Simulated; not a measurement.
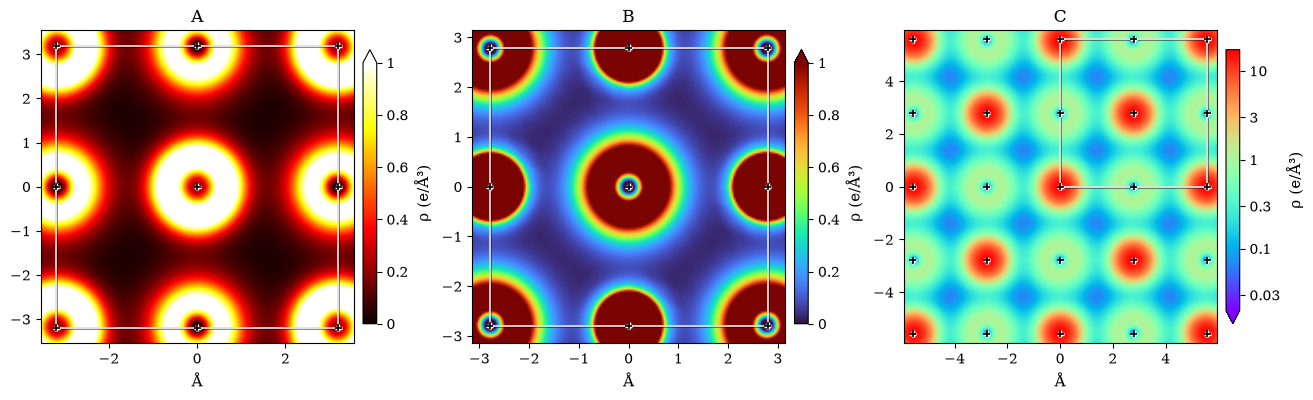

The valence charge density (pseudo) of 3 systems, each on a plane through atoms (crosses mark nuclei in the plane).

Computed with Kohn-Sham DFT of a periodic cell, PBE, built-in PAW.

System 1: HgS, the (010) plane of the conventional cell. Space group Fm-3m; a structure from a database of computed crystals, not necessarily the ambient phase.

System 2: BaS, the (001) plane of the conventional cell. Space group Fm-3m.

System 3: NaCl, the (001) plane of the conventional cell. Space group Fm-3m; a structure from a database of computed crystals, not necessarily the ambient phase.

Question: Match each panel to its system.

Answer: Panel A is system 2, BaS: the plane holds Ba and S. Ba–S (3.19 Å): ρ is about 0.16 e/Å³ halfway. Panel B is system 3, NaCl: the plane holds Cl and Na. Na–Cl (2.79 Å): the density is about 0.14 e/Å³ at the midpoint. Panel C is system 1, HgS: the plane holds Hg and S. Hg–S (2.79 Å): ρ is about 0.29 e/Å³ halfway.

Run times: 3 timed runs behind this (PBE single point; inputs of 2 atoms) took 0.67 to 1.2 s of wall time each, on 2 threads of various AMD EPYC and Intel Xeon processors. The hosts were shared with other jobs. The program was a development build.
